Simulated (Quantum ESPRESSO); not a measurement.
System: diamond-type Si, space group Fd-3m, 2 atoms in the primitive cell. The cell is scaled uniformly. Level of theory: LDA, GBRV 1.5 LDA, no spin polarisation, no spin-orbit coupling, 10×10×10 k mesh, 612 eV cutoff, fixed occupations; code Quantum ESPRESSO 7.5.

At −1.4 GPa the lowest conduction levels at the points plotted lie 0.61 eV (X), 1.43 eV (L), 2.53 eV (Γ) and 0.48 eV (the mesh minimum) above the valence top at Γ.

Q: How does each level move from −6.0 GPa to 5.0 GPa?

A: X falls by 0.22 eV, L rises by 0.43 eV, Γ rises by 0.05 eV and the mesh minimum falls by 0.19 eV. Straight lines through the points have slopes of −20 at X, +39 at L, +5 at Γ and −18 at the mesh minimum (meV per GPa).

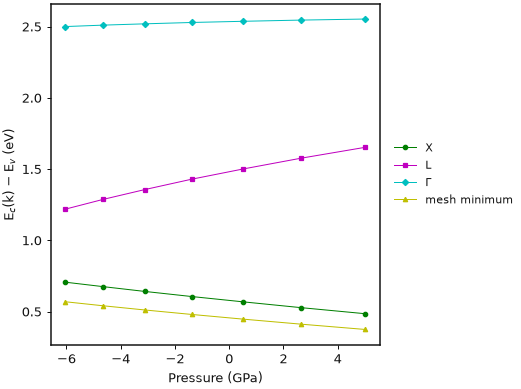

Lowest conduction level at each named k point, counted from the valence-band top at Γ, and the lowest one over the whole k mesh (the mesh minimum, which lies off these points).

```csv
pressure,X (eV),L (eV),Γ (eV),mesh minimum (eV),volume (Å³/atom)
−6.0 GPa,0.71,1.22,2.50,0.57,21.18
−4.6 GPa,0.68,1.29,2.51,0.54,20.78
−3.1 GPa,0.64,1.36,2.52,0.51,20.38
−1.4 GPa,0.61,1.43,2.53,0.48,19.98
0.5 GPa,0.57,1.50,2.54,0.45,19.58
2.7 GPa,0.53,1.58,2.55,0.41,19.18
5.0 GPa,0.49,1.65,2.55,0.38,18.78
```

LDA, GGA and most meta-GGA functionals understate gaps. The cell was derived from a database entry in an earlier step, so it needn't be the measured one.

Time and hardware: 7 timed runs behind this (LDA single point; inputs of 2 atoms) needed 8.1 to 8.7 s of wall time each (median 8.4 s), on one thread of Arm Neoverse V2. Launch command: `OMP_NUM_THREADS=1 pw.x -in pw.in > pw.out`. The hosts were shared with other jobs, which can slow a run.
